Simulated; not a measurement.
Consider Nb2N.

Input file:

```
crystal:
  lattice:
    - [5.33466798, 0.0, 0.0]
    - [-2.66733399, 4.6199579914, 0.0]
    - [0.0, 0.0, 5.0121240201]
  atoms:
    - { symbol: Nb, position: [0.0, 0.3341668, 0.75229846] }
    - { symbol: Nb, position: [0.3341668, 0.0, 0.75229846] }
    - { symbol: Nb, position: [0.6658332, 0.6658332, 0.75229846] }
    - { symbol: Nb, position: [0.0, 0.6658332, 0.24770154] }
    - { symbol: Nb, position: [0.6658332, 0.0, 0.24770154] }
    - { symbol: Nb, position: [0.3341668, 0.3341668, 0.24770154] }
    - { symbol: "N", position: [0.66666667, 0.33333333, 0.5] }
    - { symbol: "N", position: [0.33333333, 0.66666667, 0.5] }
    - { symbol: "N", position: [0.0, 0.0, 0.0] }
basis:
  ecutwfc: 420
kpoints:
  mp_grid: { grid: [12, 12, 8] }
hamiltonian:
  xc: pbe
scf:
  occupations: { method: gaussian, width: 0.1 }
output:
  forces: true
  stress: true
  eigenvalues: true
  populations: true
  write_density: true
  write_potential: true
  elf: true
  volumetric_format: npy
```

Launched as:

```sh
dft run input.yaml --threads 2 --pin off --max-ram 5120MiB --backend cpu --events-out ev --progress --plain --runs-dir out
```

Below, planes, directions and counts refer to the conventional cell (a = 5.33 Å, b = 5.33 Å, c = 5.01 Å, α = 90.00°, β = 90.00°, γ = 120.00°).

Space group P-31m; a cell that goes back to a database of computed crystals (as listed there, or changed since), not necessarily the ambient phase; computed pressure about −3 GPa in this cell; computed without spin polarisation.

All numbers below come from DFT PBE, scalar-relativistic, plane waves, PAW.

Q: What will maps of the valence pseudo-density and electron localisation function show?

A: Nb–N (2.18 Å): ρ is about 0.59 e/Å³ halfway; the ELF peaks at about 0.80 in the valence shell of N, 0.6 Å from its nucleus, and drops to about 0.20 between the two atoms: no localised pair shows between them.

Q: Does the calculation make it a metal, or give it a gap?

A: It has no gap at the Fermi level in this calculation; for some compounds with open d or f shells that is a failure of the functional, or of the magnetic order tried, and not a property.

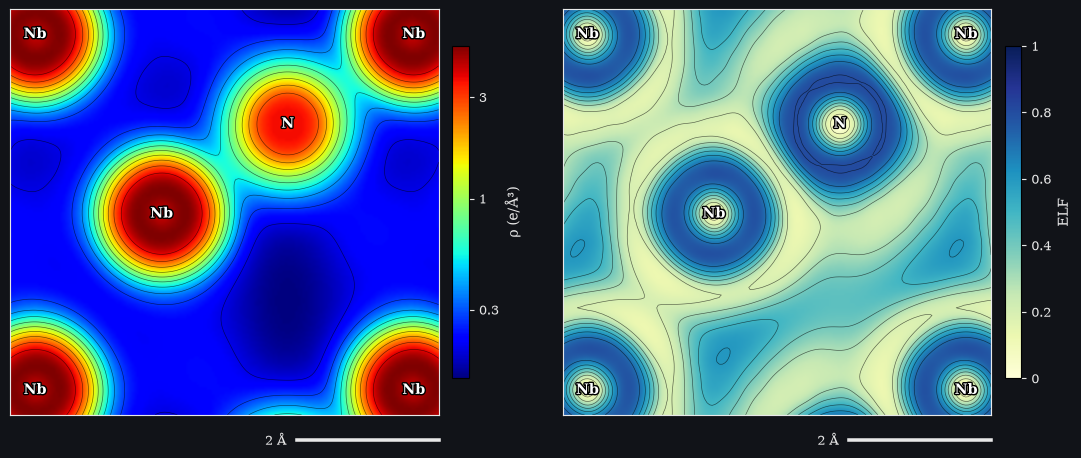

Computed valence pseudo-density and electron localisation function on the (100) plane of the conventional cell, in this order. 

The density is the valence pseudo-density of a PAW calculation; it isn't the true density close to the nuclei.

Cost: a run of the PBE single point behind this (9 atoms in its input) took 72 s on 2 threads of Intel Xeon at 2.5 GHz (Skylake/Cascade Lake), with a peak memory of 0.85 GiB. The host was shared, and the program was a development build.
